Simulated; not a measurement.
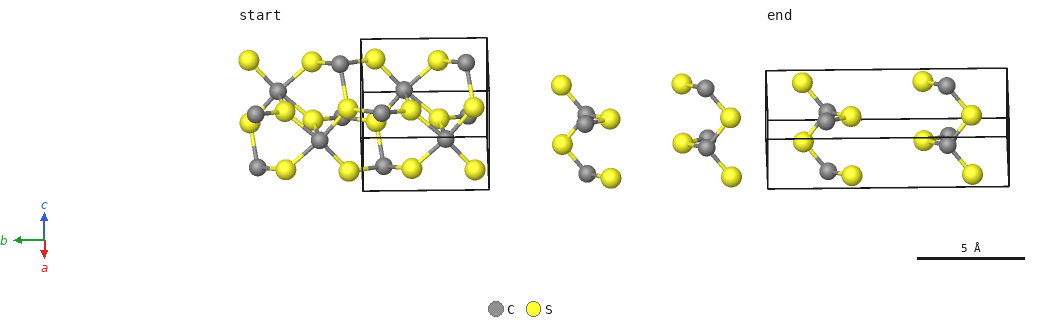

The structure of crystalline CS2 (a generated structure, set up in Pbcn) before (left) and after (right) a relaxation, at one scale.

A ball-and-stick model of the cell of the calculation, repeated 1 × 2 × 1 with one cell outlined, seen from a free direction.

Case: O → S, Sn → C on all its sites, cell and atoms relaxed.

The calculation used DFT r2SCAN, scalar-relativistic, plane waves, PAW.

The input:
```yaml
crystal:
  lattice:
    - [4.8956861959, 0.0, 0.0]
    - [0.0, 5.9416976424, 0.0]
    - [0.0, 0.0, 5.4190009615]
  atoms:
    - { symbol: C, position: [0.5, 0.6651905251, 0.75] }
    - { symbol: C, position: [0.0, 0.8348094749, 0.25] }
    - { symbol: C, position: [0.5, 0.3348094749, 0.25] }
    - { symbol: C, position: [0.0, 0.1651905251, 0.75] }
    - { symbol: S, position: [0.7297996671, 0.6076164226, 0.0788779037] }
    - { symbol: S, position: [0.2297996671, 0.8923835774, 0.9211220963] }
    - { symbol: S, position: [0.7702003329, 0.8923835774, 0.5788779037] }
    - { symbol: S, position: [0.2702003329, 0.6076164226, 0.4211220963] }
    - { symbol: S, position: [0.7297996671, 0.3923835774, 0.5788779037] }
    - { symbol: S, position: [0.2297996671, 0.1076164226, 0.4211220963] }
    - { symbol: S, position: [0.7702003329, 0.1076164226, 0.0788779037] }
    - { symbol: S, position: [0.2702003329, 0.3923835774, 0.9211220963] }
basis:
  ecutwfc: 500
kpoints:
  mp_grid: { grid: [8, 6, 8] }
hamiltonian:
  xc: r2scan
scf:
  occupations: { method: gaussian, width: 0.1 }
output:
  forces: true
  stress: true
  eigenvalues: true
relax:
  adjacent_minimum: "off"
  f_tol: 0.01
  max_steps: 60
  cell: { stress_tol: 0.1 }
```

Launched with:
```bash
dft run input.yaml --threads 2 --pin off --max-ram 5120MiB --backend cpu --events-out ev --progress --plain --runs-dir out
```

Q: What changed between the two?

A: The run was cut off at its time limit before it had confirmed the relaxation, so the last structure need not be the relaxed one. The largest moves relative to the cell, 0.96 Å, are those of C1, C2, C3 and C4. C3 goes along −b. Largest moves by element: C 0.96 Å, S 0.57 Å. The volume changes by +24.3 %, with a 4.896 → 4.591 Å (−6.2 %), b 5.942 → 11.358 Å (+91.2 %), c 5.419 → 3.759 Å (−30.6 %). Near-neighbour distances that change, for instance: C1–S12 2.180 → 4.770 Å, S5–S12 2.726 → 4.093 Å, C1–S5 2.135 → 1.874 Å, C1–S6 2.105 → 1.874 Å. Bonds break, among them: C1–S12 (2.18 → 4.77 Å), C1–S9 (2.18 → 4.77 Å), C2–S10 (2.18 → 4.77 Å), C2–S11 (2.18 → 4.77 Å). Bond angles that change, for instance: S10–C4–S11 161.6° → 104.7°, S9–C4–S10 93.8° → 119.8°, C3–S9–C4 126.6° → 104.7°. The space group (tolerance 0.01 Å) goes from Pbcn (No. 60) to Ccce (No. 68). After 28 accepted moves (31 points after the start) the energy has fallen by 1153 meV per atom. Largest force component: 0.54 eV/Å at the start, 0.0001 eV/Å at the end. Pressure: 2.06 GPa at the start and 0.01 GPa at the end. The line search rejected the trial step at point 25 of the run, counted from 0. The SCF was repeated twice at an unchanged geometry on a basis and grid sized afresh for the cell, which shifted the energy by 61.1 meV per atom at most. Cost: 20 min on 2 threads of Intel(R) Xeon(R) Platinum 8259CL CPU @ 2.50GHz (Skylake/Cascade Lake) (shared host), peak memory 1.4 GiB.
